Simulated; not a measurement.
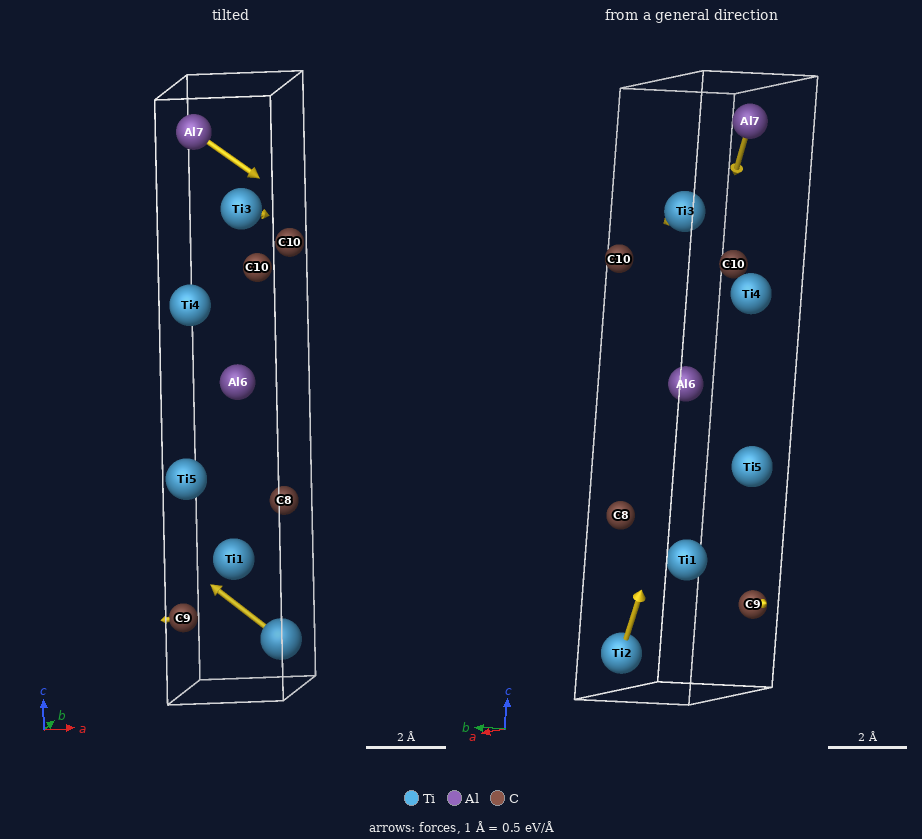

The figure gives a spheres-only picture of the atoms, viewed slightly off an axis and from a general direction. Thin lines show the simulation cell, with boundary atoms drawn in all their periodic places. The arrows are the computed forces on the atoms.

System: Ti$_{5}$Al$_{2}$C$_{3}$. Computed with DFT PBEsol, scalar-relativistic, plane waves, PAW. Settings: plane waves up to 420 eV, a 15×15×3 k-point grid, Gaussian smearing of 0.15 eV, no spin polarisation.

Is the structure at a minimum of the energy?

No. The atoms still feel forces of up to about 0.9 eV/Å, far above a usual threshold of 0.01 to 0.03 eV/Å.

It goes back to a structure listed in the Materials Project. The cell was then strained or its atoms displaced on purpose. It was the input of a calculation with the program.

The PBEsol single point behind this (10 atoms in its input) took 89 s of wall time on 2 threads of Arm Neoverse V2, with a peak memory of 1.5 GiB. The host was shared with other jobs. The program was a development build.
